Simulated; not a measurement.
Al12Ga4BiN15 (cell charge −1, with a compensating background) (cell with a defect)

The calculation's input:

```
crystal:
  lattice:
    - [-5.0794255007, 0.0, -5.4552194207]
    - [-5.0865817989, 0.0, 5.4555769152]
    - [5.0830036498, 6.3021119171, -0.0001787472]
  atoms:
    - { symbol: Al, position: [0.2916276363, 0.4673604603, 0.2525198718] }
    - { symbol: Al, position: [0.5382220609, 0.7139550413, 0.7457080364] }
    - { symbol: Al, position: [0.795822459, 0.9530222833, 0.2391191489] }
    - { symbol: Al, position: [0.0558179131, 0.2130180397, 0.7591093056] }
    - { symbol: Al, position: [0.1726203934, 0.0541156409, 0.1867879717], spin: 0.2 }
    - { symbol: Al, position: [0.4851644291, 0.3649733625, 0.8113480513], spin: 0.2 }
    - { symbol: Al, position: [0.699170724, 0.5232091719, 0.250480978] }
    - { symbol: Al, position: [0.947803042, 0.7718424427, 0.7477453349] }
    - { symbol: Al, position: [0.6424802303, 0.8957994439, 0.4973229646], spin: 0.2 }
    - { symbol: Al, position: [0.8219978216, 0.1670919746, -0.0162817586] }
    - { symbol: Al, position: [0.0813080443, 0.3916434657, 0.4991141616] }
    - { symbol: Al, position: [0.3373935468, 0.6824905465, 0.0145122537] }
    - { symbol: Ga, position: [0.9275569035, 0.5910008521, 0.0104159115] }
    - { symbol: Ga, position: [0.1108204346, 0.772295574, 0.4951542387], spin: 0.2 }
    - { symbol: Ga, position: [0.4162537322, 0.0796991857, -0.0121891885] }
    - { symbol: Ga, position: [0.6594936172, 0.3218545731, 0.4991127622] }
    - { symbol: Bi, position: [0.3476628445, 0.0200025885, 0.4964626259], spin: 0.2 }
    - { symbol: "N", position: [0.6131594248, 0.2795692518, 0.0048686424] }
    - { symbol: "N", position: [0.8631482164, 0.517825037, 0.4991128855] }
    - { symbol: "N", position: [0.1074031168, 0.7738137043, -0.0066426149] }
    - { symbol: "N", position: [0.4860272418, 0.6405021757, 0.2476417515] }
    - { symbol: "N", position: [0.7374994343, 0.8919750968, 0.7505859673] }
    - { symbol: "N", position: [0.9595163028, 0.1447232279, 0.2254474704] }
    - { symbol: "N", position: [0.2331833813, 0.4183923407, 0.7727831145] }
    - { symbol: "N", position: [0.8655379319, 0.712941987, 0.237606172] }
    - { symbol: "N", position: [0.1270457129, 0.9744492452, 0.7606184343] }
    - { symbol: "N", position: [0.3971459785, 0.2433444779, 0.2378938132] }
    - { symbol: "N", position: [0.6583665392, 0.5045655666, 0.7603325307] }
    - { symbol: "N", position: [0.0259909721, 0.3532896761, 0.0001314455] }
    - { symbol: "N", position: [0.2694495087, 0.5743765567, 0.4991144359] }
    - { symbol: "N", position: [0.524972747, 0.8522733664, -0.0019038559] }
    - { symbol: "N", position: [0.8030727073, 0.1069584401, 0.499114207] }
  host:
    lattice:
      - [5.0830036498, 0.0, -0.0001787472]
      - [0.0, 3.1510559585, 0.0]
      - [-0.0035781491, 0.0, 5.4553981679]
    atoms:
      - { symbol: Al, position: [0.5001730946, 0.5, 0.1672992375] }
      - { symbol: Al, position: [0.0006527178, 0.5, 0.8350343131] }
      - { symbol: Al, position: [0.0009449666, 0.0, 0.3314836934] }
      - { symbol: Ga, position: [0.4994078366, 0.0, 0.6662203236] }
      - { symbol: "N", position: [0.1100961159, 0.0, 0.6662733438] }
      - { symbol: "N", position: [0.1228290355, 0.5, 0.167168347] }
      - { symbol: "N", position: [0.62583554, 0.5, 0.8412341531] }
      - { symbol: "N", position: [0.6236596931, 0.0, 0.3252875884] }
total_charge: -1
basis:
  ecutwfc: 420
  xc_grid: 2
kpoints:
  mp_grid: { grid: [2, 2, 2], shift: [0.5, 0.5, 0.5] }
hamiltonian:
  xc: pbe
scf:
  occupations: { method: gaussian, width: 0.01 }
output:
  forces: true
  stress: false
  eigenvalues: true
  populations: true
  charged_corrections:
    defect_position: [0.36181527, 0.02808861, 0.5]
    epsilon: [[10.1413, 0.0, -0.0057], [0.0, 8.7777, 0.0], [-0.0057, 0.0, 8.8157]]
  write_density: true
  write_potential: true
  elf: true
  volumetric_format: npy
magnetization:
  spin_polarized: true
relax:
  adjacent_minimum: "off"
  f_tol: 0.025
  max_steps: 45
```

Run with:

```sh
dft run input.yaml --threads 4 --pin off --max-ram 10240MiB --backend cpu --events-out ev --progress --plain --runs-dir out
```

The fields are those of the run's last geometry, not of the input's.

The program warned that a starting moment wasn't kept; spin-polarised, but the moments vanished.

These are results of an electronic-structure code, DFT PBE, scalar-relativistic, plane waves, PAW, not measurements.

Predict the valence pseudo-density and electron localisation function between the atoms.

Al–Bi (2.47 Å): the density is about 0.58 e/Å³ at the midpoint; the ELF is about 0.70 at the midpoint.
Al–N (1.89 Å): the density is about 0.69 e/Å³ at the midpoint; the ELF peaks at about 0.90 between the atoms (a shared but strongly polarised pair).
Ga–N (1.98 Å): the density is about 0.69 e/Å³ at the midpoint; the ELF peaks at about 0.80 in the valence shell of N, 0.7 Å from its nucleus, and is about 0.45 at the midpoint.

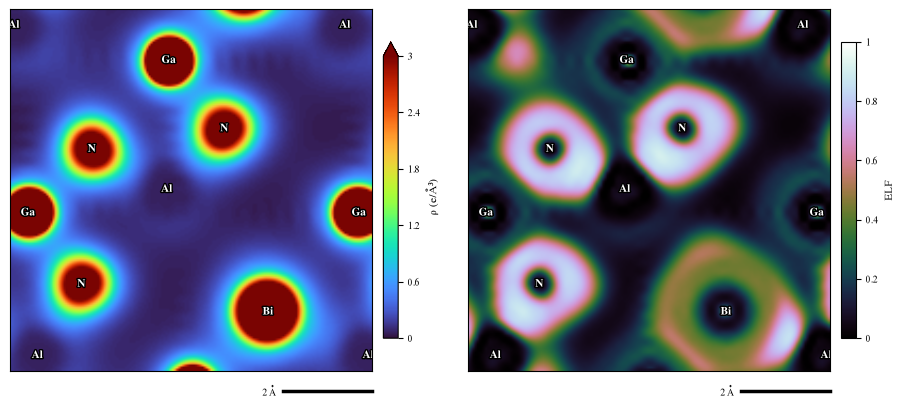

Computed valence pseudo-density and electron localisation function on the (001) plane of the calculation cell, in this order. 

The density is the valence pseudo-density of a PAW calculation; it isn't the true density close to the nuclei.

Time and hardware: the PBE relaxation behind this (32 atoms in its input) needed 69 s (wall time) on 4 threads of Intel Xeon Platinum 8488C (Sapphire Rapids), with a peak memory of 1.3 GiB. The machine was shared, and the program was a development build.
